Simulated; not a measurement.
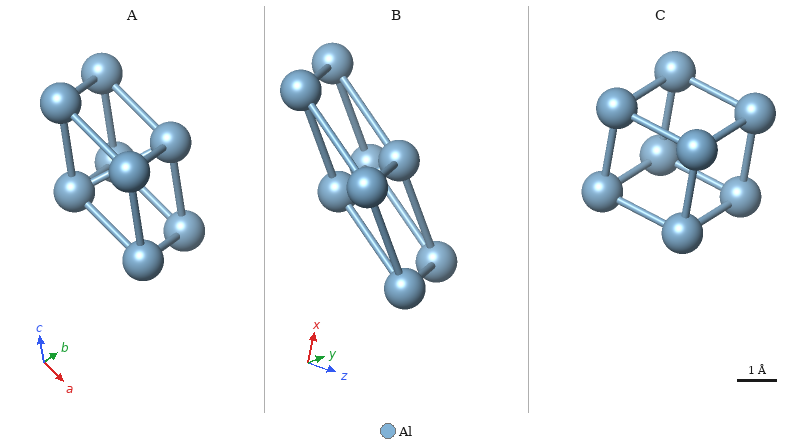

A scan of crystalline Al (Im-3m): the ratio of the cell's length along [111] to its lengths across, counted as 1 for the reference, is changed at fixed volume (a trigonal path), with the atoms kept at their fractional coordinates. x, y and z are the Cartesian axes of the input. Style: ball-and-stick. Shown: the cell of the calculation, slightly off an axis.

Computed with DFT PBE, scalar-relativistic, plane waves, PAW. (plane-wave cutoff 420 eV; k-point mesh 28 × 28 × 28; occupations gaussian; smearing width 0.15 eV; no spin polarisation). Energies (free energies at the smearing named) are counted from the relaxed crystal.

**Rank the frames from lowest to highest energy.**

Lowest first: A (the relative ratio 1.00, 0 meV/atom), C (the relative ratio 2.00, 401 meV/atom), B (the relative ratio 0.50, 5080 meV/atom). Over the whole scan: of the computed points the lowest is at the relative ratio 1.00, 0 meV/atom. The end points stand at 5080 meV/atom (0.50) and 401 meV/atom (2.00). The distortion takes the space group from Im-3m to R-3m, except for Pm-3m at 2.00. At the relative ratio 2.00 the cell of the drawing goes a 2.802 → 2.568 Å, b 2.802 → 2.568 Å, c 2.802 → 2.568 Å, α 109.5° → 90.0°, β 109.5° → 90.0°, γ 109.5° → 90.0°.

Timing: 10 of the runs behind this (PBE single point) took 3.9 to 20 s of wall time each (median 14 s), on one thread of Intel Xeon Platinum 8259CL (Skylake/Cascade Lake). Launch command: `dft run input.yaml --threads 1 --pin off --max-ram 2560MiB --backend cpu --events-out ev --progress --plain --runs-dir out`. The hosts were shared with other jobs. The program was a development build.
